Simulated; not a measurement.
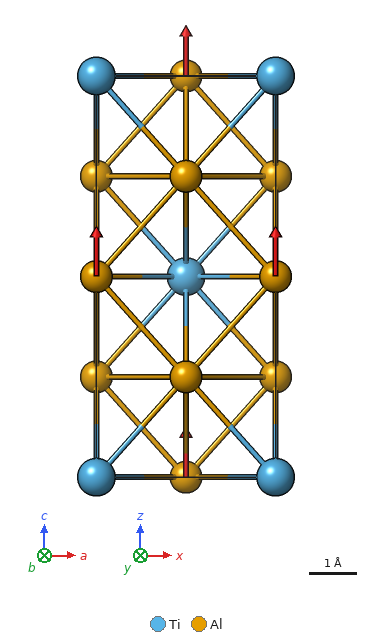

Energy scan for a crystal of TiAl3 (I4/mmm), in which Al2 (one in each cell of 4 atoms) is moved along Cartesian [0 0 1], all else fixed. The picture shows the reference cell. The red arrows give the direction of positive displacement. The picture is a ball-and-stick view of the conventional cell (2 times the calculation's cell), seen along the b axis. Lengths and directions refer to the drawn axes.

All numbers below come from DFT r2SCAN, scalar-relativistic, plane waves, PAW. (plane-wave cutoff 500 eV; k-point mesh 18 × 18 × 18; occupations gaussian; smearing width 0.15 eV; no spin polarisation). Energies (free energies at the smearing named) are counted from the relaxed crystal.

```
CELL_PARAMETERS angstrom
-1.91200 1.91200 4.28192
1.91200 -1.91200 4.28192
1.91200 1.91200 -4.28192
ATOMIC_POSITIONS crystal
Ti 0.00000 0.00000 0.00000
Al 0.50000 0.50000 0.00000
Al 0.75000 0.25000 0.50000
Al 0.25000 0.75000 0.50000
```

Give the energy at each point (the displacement: −0.1000, −0.0750, −0.0500, −0.0250, 0.0000, 0.0250, 0.0500, 0.0750, 0.0875, 0.1000 Å).

Answer.
```
displacement (Å)  E − E(ref) (meV/cell)
         −0.1000                   21.2
         −0.0750                   11.9
         −0.0500                    5.3
         −0.0250                    1.3
          0.0000                    0.0
          0.0250                    1.3
          0.0500                    5.3
          0.0750                   11.9
          0.0875                   16.2
          0.1000                   21.2
```

Points that are alike by symmetry were computed once.

Of the computed points the lowest is at the displacement 0.00 Å, 0.0 meV/cell. The end points stand at 21.2 meV/cell (−0.10 Å) and 21.2 meV/cell (0.10 Å). A fit over the points gives a curvature at zero of about 4.2 eV/Å². The well is symmetric. The distortion takes the space group from I4/mmm to I4mm.

Run times: 6 of the runs behind this (r2SCAN single point; inputs of 4 atoms) needed 54 s to 1.9 min of wall time each (median 94 s), on one thread of Intel Xeon at 2.7 GHz. Launch command: `dft run input.yaml --threads 1 --pin off --max-ram 2560MiB --backend cpu --events-out ev --progress --plain --runs-dir out`. The hosts were shared with other jobs. The program was a development build.
